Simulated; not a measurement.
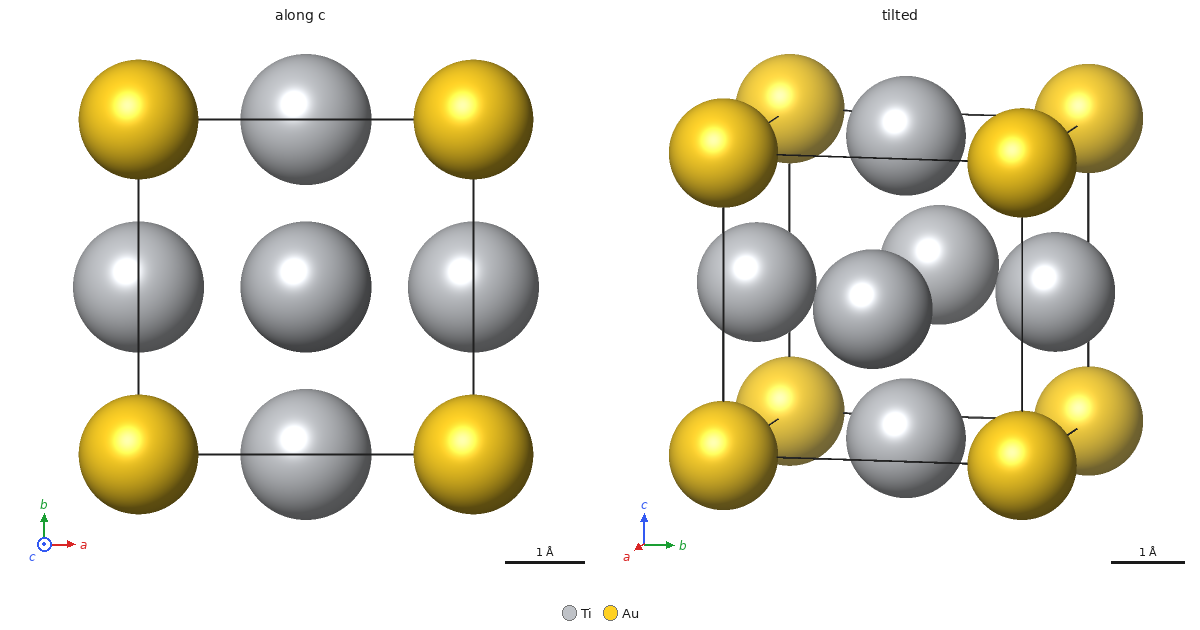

Spheres-only drawing of the structure, looking along the c axis and slightly off an axis. The wireframe shows the conventional unit cell.

Ti₃Au, space group Pm-3m (No. 221), a = 4.24 Å, b = 4.24 Å, c = 4.24 Å, α = 90.00°, β = 90.00°, γ = 90.00°.

The calculation used DFT PBE, scalar-relativistic, plane waves, PAW, with plane-wave cutoff 420 eV, k-points on a 10×10×10 grid, Gaussian smearing of 0.1 eV, no spin polarisation.

Metal or not?

A metal: bands cross the Fermi level.

What pressure does the calculation give for this cell?

The computed pressure is -12.4 GPa (stretched: it would shrink).

The model was built from a structure as deposited in the Crystallography Open Database. The cell was then strained or its atoms displaced on purpose. It was the input of a calculation with the program.

At this level of theory the cell isn't at rest (stretched, at -12 GPa), so its distances can differ from those at equilibrium, the more so the softer the solid.

The PBE single point behind this (4 atoms in its input) took 37 s of wall time on one thread (processor not recorded). Command: `dft run input.yaml --threads 1 --pin off --max-ram 1331MiB --backend cpu --events-out ev --progress --plain --runs-dir out`. The program was a development build.
